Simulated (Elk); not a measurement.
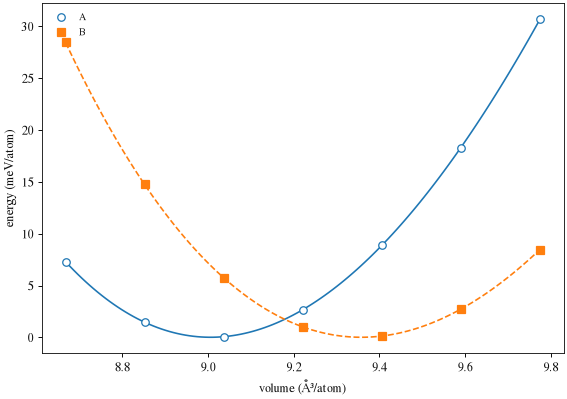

The figure compares two calculations of the energy against volume, each curve from its own zero. The first is for MgO, space group Fm-3m (No. 225).

The cell holds 2 atoms.

Method: all-electron LAPW DFT, no spin polarisation; energies at scaled volumes of the given cell, shape and fractions fixed, counted from the fit's minimum, third-order Birch-Murnaghan fit (Elk 11.2.3 (patched build)). Level: LDA.

| setting | value |
| --- | --- |
| k mesh | 11×11×11 |
| occupations | Fermi–Dirac |
| smearing width | 0.05 eV |
| potentials | APW+lo converged |
| program settings | rgkmax 10 |

In the second, the level changes from LDA to PBEsol.

**Which of A and B is the second calculation, and what did the change do?**

B. The equilibrium volume rises from 9.01 to 9.36 Å³/atom (+3.9 %) and the bulk modulus falls from 172 to 157 GPa (−8.7 %).

V0 and the bulk modulus come from third-order Birch–Murnaghan fits.

Wall times with 2 atoms in the input: LDA equation of state, 2.3 min; PBEsol single point, 2.8 min. They ran on 4 threads of Arm Neoverse V2. Launch command: `OMP_NUM_THREADS=4 elk`. Each time covers all that its run computed. The hosts were shared, so the times are rough.
